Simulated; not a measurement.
System: Te, space group P3_121 (No. 152).

Structure:
```yaml
crystal:
  lattice:
    - [4.45400, 0.00000, 0.00000]
    - [-2.22700, 3.85728, 0.00000]
    - [0.00000, 0.00000, 5.92400]
  atoms:
    - { symbol: Te, position: [0.73100, 0.73100, 0.00000] }
    - { symbol: Te, position: [0.00000, 0.26900, 0.66667] }
    - { symbol: Te, position: [0.26900, 0.00000, 0.33333] }
```

Computed with an electronic-structure code: plane-wave DFT, no spin polarisation; elastic constants in Voigt order on the axes of the given cell. Level: PBE.

k mesh 5×5×4; occupations fixed; potentials built-in PAW; wave cutoff 420 eV; density cutoff 1680 eV; program settings xc grid level 2, xc grid task forces.

Describe the result: the linear compressibility under hydrostatic pressure as a function of direction in the xy, xz and yz planes.

The linear compressibility is 21.1, 21.1 and −2.47 1/TPa along x, y and z; it is negative along some direction, which lengthens under pressure. Over all directions E runs from 18.8 to 91.1 GPa, a ratio of 4.8, a strong anisotropy. E is 21.3 GPa along x, 21.3 GPa along y and 42.3 GPa along z, and 56.9 GPa along the body diagonal x + y + z. The Hill averages are K = 28.5 GPa and G = 17.3 GPa; K/G = 1.65.

Stiffness matrix C (GPa), Voigt order:
```csv
,xx,yy,zz,yz,xz,xy
xx,39.1,11.6,28.0,13.9,0.0,0.0
yy,11.6,39.1,28.0,-13.9,0.0,0.0
zz,28.0,28.0,73.2,0.0,0.0,0.0
yz,13.9,-13.9,0.0,36.0,0.0,0.0
xz,0.0,0.0,0.0,0.0,36.0,13.9
xy,0.0,0.0,0.0,0.0,13.9,13.7
```

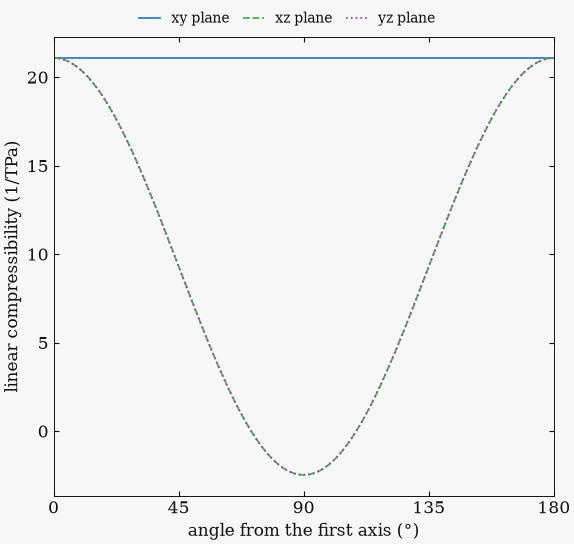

The PBE elastic-constant run behind this (3 atoms in its input) needed 1.9 min (wall time) on 2 threads of Arm Neoverse V1, with a peak memory of 0.38 GiB. Command: `dft run input.yaml --threads 2 --pin off --max-ram 5632MiB --backend cpu --events-out ev --progress --plain --runs-dir out`. The host was shared, and the program was a development build.
